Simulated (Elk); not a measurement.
**A series of single points on CuPt**

System: CuPt (R-3m, 2 atoms in the cell).
Method: Kohn-Sham DFT of a periodic cell, PBEsol, APW+lo converged, no spin polarisation (Elk 11.2.3 (patched build)).

The 6 runs differ only in the geometry, by an even scaling of the cell at fixed fractional positions. The structure derives from a Materials Project entry.

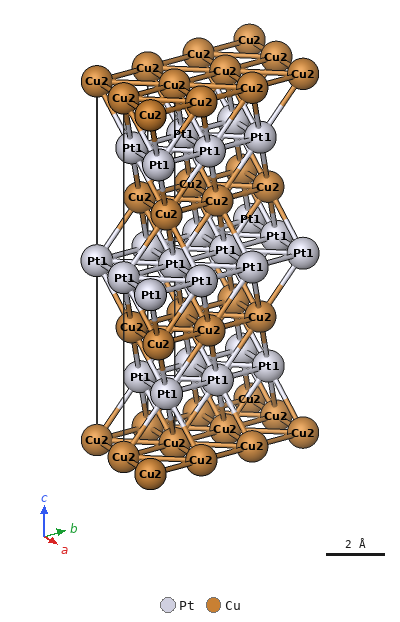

Figure 1. The structure of run 4 (ball-and-stick view of the cell 3 times as large as that of the calculation, set on its symmetry axes, repeated 2 × 3 × 1, seen slightly off an axis; atoms are numbered from 1 in the order of the input). An atom can appear more than once, as a periodic image.

**Input of run 4**
```
tasks
  0

xctype
  22

rgkmax
  10.0

gmaxvr
  20.0

lmaxapw
  10

lmaxo
  10

nrmtscf
  1.5

nxlo
  2

lorbcnd
  .true.

nempty
  8

epspot
  1e-06

epsengy
  1e-05

maxscl
  120

stype
  3

swidth
  0.001837466

tforce
  .true.

sppath
  './'

avec
  2.59141746762 1.49615557244 8.07397728884
  -2.59141746762 1.49615557244 8.07397728884
  0.00000000000 -2.99231114507 8.07397728884

atoms
  2
  'Pt.in'
  1
  0.5000000000 0.5000000000 0.5000000000   0.000 0.000 0.000
  'Cu.in'
  1
  0.0000000000 0.0000000000 0.0000000000   0.000 0.000 0.000

ngridk
  11 11 11
```

Command:
```bash
OMP_NUM_THREADS=2 elk
```

Lattice vectors (Å) and fractional positions of run 4:
```
   1.371319    0.791731    4.272565
  -1.371319    0.791731    4.272565
   0.000000   -1.583463    4.272565
Pt  0.500000  0.500000  0.500000
Cu  0.000000  0.000000  0.000000
```

Run 2 differs from it as follows:
```diff
-  2.59141746762 1.49615557244 8.07397728884
-  -2.59141746762 1.49615557244 8.07397728884
-  0.00000000000 -2.99231114507 8.07397728884
+  2.53957515065 1.46622439688 7.91245422484
+  -2.53957515065 1.46622439688 7.91245422484
+  0.00000000000 -2.93244879376 7.91245422484
```

**Results, with one run withheld**

```csv
run,volume per atom (Å³),"free energy per atom, from the lowest run given (meV)"
1,12.825,19.23
2,13.098,?
3,13.371,0.00
4,13.916,13.00
5,14.189,29.32
6,14.462,51.12
```

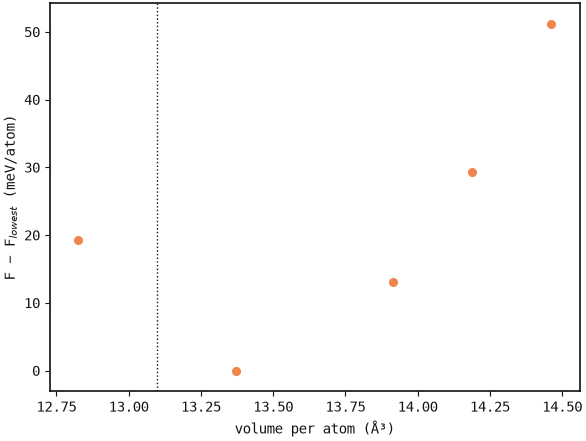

Figure 2. Free energy per atom of the runs given; the dotted line marks run 2.

Estimate the energy of run 2 from the others.

A cubic polynomial in V^(−2/3) (the Birch–Murnaghan form), fitted to the 5 runs given, misses them by at most 0.01 meV per atom. With x = V^(−2/3) − 0.17439 Å⁻², it reads F = 5.481 − 3851.5 x + 6.6409e+05 x² + 2.2627e+06 x³ (meV per atom). At run 2 it gives 5.05 meV per atom, and the run itself gives 5.07. The fit has its minimum at 13.401 Å³ per atom, where V d²F/dV² gives 228 GPa. Cell shape and fractional positions are held, so this is the stiffness under even scaling; the relaxed bulk modulus wasn't computed.

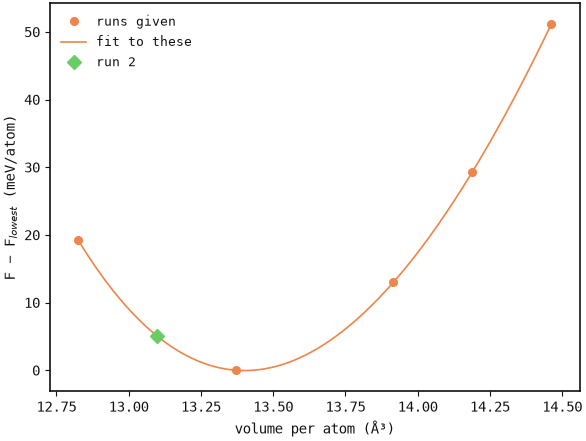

Figure 3. The fit and the withheld run.

**End of the output (run 2)**
```
[...]
 interstitial                :    3.166473958
 muffin-tins (core leakage)
  species : 1 (Pt)
   atom 1                    :    76.30386827     (  0.1203765695E-02)
  species : 2 (Cu)
   atom 1                    :    27.52965777     (  0.1004338311E-02)
 total in muffin-tins        :    103.8335260
 total calculated charge     :    106.9977965
 total charge                :    107.0000000
 error                       :   0.2203529929E-02

┌──────────────────────────────┐
│ Self-consistent loop stopped │
└──────────────────────────────┘

Warning : core states of species 1 leak from the muffin-tin :   0.1203765695E-02

Warning : core states of species 2 leak from the muffin-tin :   0.1004338311E-02

Wrote STATE.OUT

Warning : forces can be off the total's slope at a low rgkmax or by a GGA

Forces :
 species :    1 (Pt)
  atom :    1
   Hellmann-Feynman          :     0.00000000    0.00000000    0.00000000
   IBS                       :     0.00000000    0.00000000   -0.00000000
   total force               :     0.00000000    0.00000000    0.00000000
   total magnitude           :     0.00000000
 species :    2 (Cu)
  atom :    1
   Hellmann-Feynman          :     0.00000000    0.00000000    0.00000000
   IBS                       :    -0.00000000    0.00000000   -0.00000000
   total force               :    -0.00000000    0.00000000    0.00000000
   total magnitude           :     0.00000000
```

The program warns: core states of species 1 leak from the muffin-tin; core states of species 2 leak from the muffin-tin; forces can be off the total's slope: 2 to 8 per cent in diamond at rgkmax 7 and under, 4e-4 Ha/bohr in iron by PBE: check them with a larger rgkmax. Spin–orbit coupling is left out, which matters for Pt.

Timing: 6 timed runs behind this (PBEsol equation of state; inputs of 2 atoms) took 3.6 to 4.2 min of wall time each (median 3.9 min), on 2 threads of Arm Neoverse V2. The hosts were shared with other jobs, which can slow a run.
